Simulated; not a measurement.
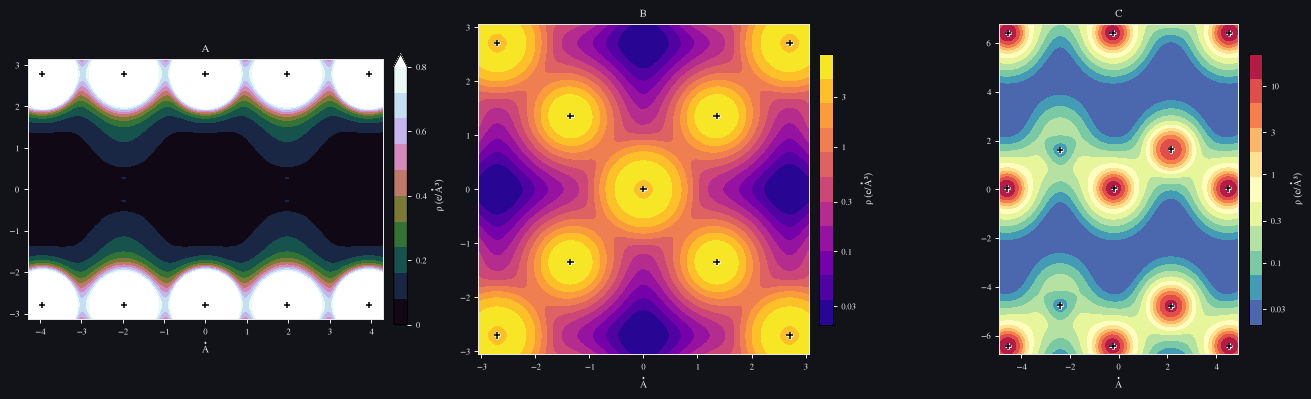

The valence pseudo-density of 3 systems, each on a plane through atoms (crosses mark nuclei in the plane).

Computed with DFT PBE, scalar-relativistic, plane waves, PAW.

System 1: WO₃, the (110) plane of the calculation cell. Space group Pm-3m; a structure from a database of computed crystals, not necessarily the ambient phase.

```yaml
crystal:
  lattice:
    - [-3.82613, 3.82613, 0.00000]
    - [0.00000, 3.82613, -3.82613]
    - [-3.82613, 0.00000, -3.82613]
  atoms:
    - { symbol: W, position: [0.50000, 0.50000, 0.50000] }
    - { symbol: W, position: [0.00000, 0.00000, 0.00000] }
    - { symbol: O, position: [0.25000, 0.75000, 0.75000] }
    - { symbol: O, position: [0.75000, 0.25000, 0.25000] }
    - { symbol: O, position: [0.25000, 0.25000, 0.75000] }
    - { symbol: O, position: [0.75000, 0.75000, 0.25000] }
    - { symbol: O, position: [0.25000, 0.75000, 0.25000] }
    - { symbol: O, position: [0.75000, 0.25000, 0.75000] }
```

System 2: Al₄In₃SnSb₈ (cell with a defect), the (110) plane of the calculation cell. The program warned that a starting moment wasn't kept; spin-polarised, but the moments vanished.

System 3: Cu₃N, the (101) plane of the conventional cell. Space group Pm-3m; changed on purpose from its base cell (equal strain along all axes, cell held, atoms relaxed: +3.0 %); computed pressure about −8 GPa in this cell; computed without spin polarisation.

### Match each panel to its system.

Panel A is system 3, Cu₃N: the plane holds Cu and N. Cu–N (1.97 Å): ρ is about 0.68 e/Å³ halfway. Panel B is system 1, WO₃: the plane holds W and O. W–O (1.91 Å): ρ is about 1.1 e/Å³ halfway. Panel C is system 2, Al₄In₃SnSb₈: the plane holds Al, Sn, In and Sb. Al–Sb (2.70 Å): the density is about 0.39 e/Å³ at the midpoint.

Wall-clock times: PBE single point (2 runs, 4 to 8 atoms), 0.52 to 7.9 s each on 1 to 4 threads; PBE relaxation (16 atoms), 86 s on 4 threads. They ran on Arm Neoverse V2. Launch command of the longest: `dft run input.yaml --threads 4 --pin off --max-ram 8192MiB --backend cpu --events-out ev --progress --plain --runs-dir out`. The times give a sense of scale, and aren't a controlled comparison. The hosts were shared with other jobs. The program was a development build.
